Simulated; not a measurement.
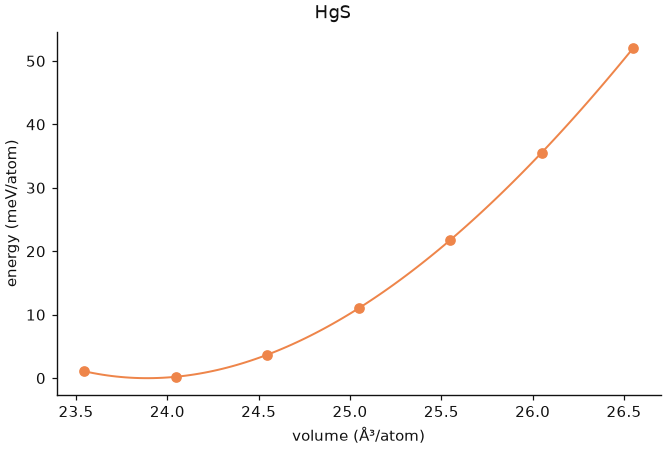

The figure shows the energy against volume for HgS, space group F-43m (No. 216).

Cell as given: a = 4.138 Å, b = 4.138 Å, c = 4.138 Å, α = 60.00°, β = 60.00°, γ = 60.00°; 2 atoms.

Method: plane-wave DFT, no spin polarisation; energies at scaled volumes of the given cell, shape and fractions fixed, counted from the fit's minimum, third-order Birch-Murnaghan fit. Level: RPBE with D3(BJ).

- k mesh: 8×8×8
- occupations: Fermi–Dirac
- smearing width: 0.05 eV
- potentials: built-in PAW
- wave cutoff: 420 eV
- density cutoff: 1680 eV

Give the values behind the plot as a table.

| volume (Å³/atom) | energy (meV/atom) |
| --- | --- |
| 23.54 | 1.10 |
| 24.05 | 0.22 |
| 24.55 | 3.68 |
| 25.05 | 11.00 |
| 25.55 | 21.74 |
| 26.05 | 35.53 |
| 26.55 | 51.99 |

Caveats: the functional was run on potentials made for another functional; spin-orbit coupling left out, heavy elements.

The RPBE+D3(BJ) equation of state behind this (2 atoms in its input) needed 5 s of wall time on 2 threads of Intel Xeon Platinum 8581C (Emerald Rapids). The host was shared, and the program was a development build.
